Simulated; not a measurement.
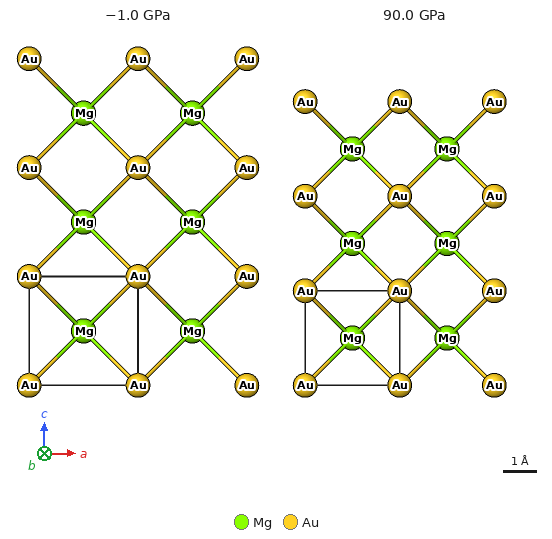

A crystal of MgAu (set up in Pm-3m), relaxed (cell and atoms) at several target pressures. The picture shows the first and the last member. The picture is a ball-and-stick view of the cell of the calculation, repeated 2 × 1 × 3 with one cell outlined, seen along the b axis.

Computed with an electronic-structure code: DFT PBE, scalar-relativistic, plane waves, PAW. (plane-wave cutoff 420 eV; k-point mesh 14 × 14 × 14; occupations gaussian; smearing width 0.1 eV; no spin polarisation; cell and atoms relaxed; force threshold 0.008 eV/Å)

| pressure (GPa) | volume (Å³/atom) | a (Å) |
| --- | --- | --- |
| −1.0 | 18.289 | 3.319 |
| 0.0 | 18.059 | 3.306 |
| 1.0 | 17.847 | 3.293 |
| 4.0 | 17.286 | 3.258 |
| 12.0 | 16.154 | 3.185 |
| 25.0 | 14.912 | 3.101 |
| 50.0 | ? | ? |
| 90.0 | 11.991 | 2.884 |

Fill in the missing row.

Murnaghan's form V = V₀(1 + B′P/B₀)^(−1/B′), with V₀ = 18.059 Å³ from the row at zero pressure, fits the other rows with B₀ = 85.4 GPa and B′ = 4.07 (largest miss 0.019 Å³). At 50.0 GPa it gives 18.059 × (1 + 4.07 × 50.0/85.4)^(−1/4.07) = 13.386 Å³ per atom. The calculation gives 13.414 Å³/atom (a = 2.994 Å). The estimate is 0.028 Å³/atom too low. From the first member to the last: Au–Mg 2.875 → 2.497 Å.

The whole series:

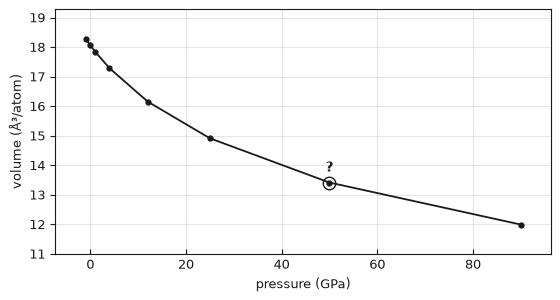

Time and hardware: 8 of the runs behind this (inputs of 2 atoms) took 5.7 to 20 s of wall time each (median 18 s), on 1 to 4 threads of Arm Neoverse V1 (where recorded). Of these: PBE cell relaxation, 5.7 s on 4 threads. Some hosts were shared with other jobs. The program was a development build.
